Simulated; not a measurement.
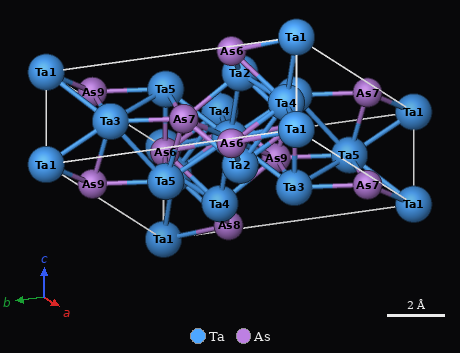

A crystal of Ta5As4 (set up in I4/m), before the relaxation. The picture is a ball-and-stick view of the conventional cell (2 times the calculation's cell), seen from a free direction. Lengths and directions refer to the drawn axes.

The calculation used DFT LDA, scalar-relativistic, plane waves, PAW.

Input file:
```yaml
crystal:
  lattice:
    - [-4.89875, 4.89875, 1.7148]
    - [4.89875, -4.89875, 1.7148]
    - [4.89875, 4.89875, -1.7148]
  atoms:
    - { symbol: Ta, position: [0.0, 0.0, 0.0] }
    - { symbol: Ta, position: [0.6318, 0.305, 0.9368] }
    - { symbol: Ta, position: [0.695, 0.6318, 0.3268] }
    - { symbol: Ta, position: [0.3682, 0.695, 0.0632] }
    - { symbol: Ta, position: [0.305, 0.3682, 0.6732] }
    - { symbol: As, position: [0.716, 0.0518, 0.7678] }
    - { symbol: As, position: [0.9482, 0.716, 0.6642] }
    - { symbol: As, position: [0.284, 0.9482, 0.2322] }
    - { symbol: As, position: [0.0518, 0.284, 0.3358] }
basis:
  ecutwfc: 420
kpoints:
  mp_grid: { grid: [12, 12, 12] }
hamiltonian:
  xc: lda
scf:
  occupations: { method: gaussian, width: 0.1 }
output:
  forces: true
  stress: true
  eigenvalues: true
  write_density: true
  write_potential: true
  elf: true
  volumetric_format: npy
relax:
  adjacent_minimum: "off"
  f_tol: 0.005
  max_steps: 80
  cell: { stress_tol: 0.05 }
```

Run as
```bash
dft run input.yaml --threads 4 --pin off --max-ram 12288MiB --backend cpu --events-out ev --progress --plain --runs-dir out
```

Predict the outcome.

The largest moves relative to the cell, 0.023 Å, are those of As6, As7, As8 and As9. As7 goes along −a. Largest moves by element: As 0.023 Å, Ta 0.007 Å. The volume changes by −3.4 %, with a = b 9.797 → 9.718 Å (−0.8 %), c 3.430 → 3.367 Å (−1.8 %). Among the contacts that change: Ta1–Ta1 3.430 → 3.367 Å, Ta1–Ta2 2.874 → 2.835 Å, Ta2–Ta3 3.261 → 3.227 Å, Ta2–Ta4 3.077 → 3.047 Å. The space group stays I4/m (No. 87). The energy falls by 10.6 meV per atom in 3 accepted moves (5 points after the start). Largest force component: 0.2 eV/Å at the start, 0.0029 eV/Å at the end. Pressure: −5.26 GPa at the start and 0.00 GPa at the end. The line search rejected the trial step at point 1 of the run, counted from 0. At 1 point the geometry stayed and the basis and grid were re-selected for the new cell (energy shift of 0.1 meV per atom at most each time). Cost: 12 min on 4 threads of Intel(R) Xeon(R) Processor @ 2.50GHz (Skylake/Cascade Lake), on a shared host, peak memory 2.1 GiB.

The end point in the same view:

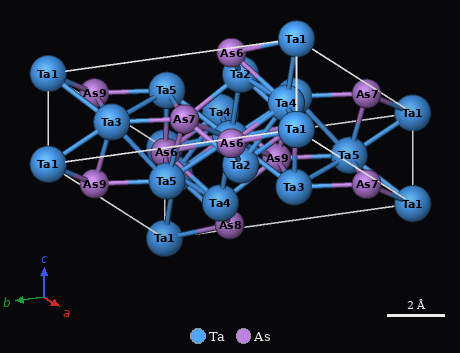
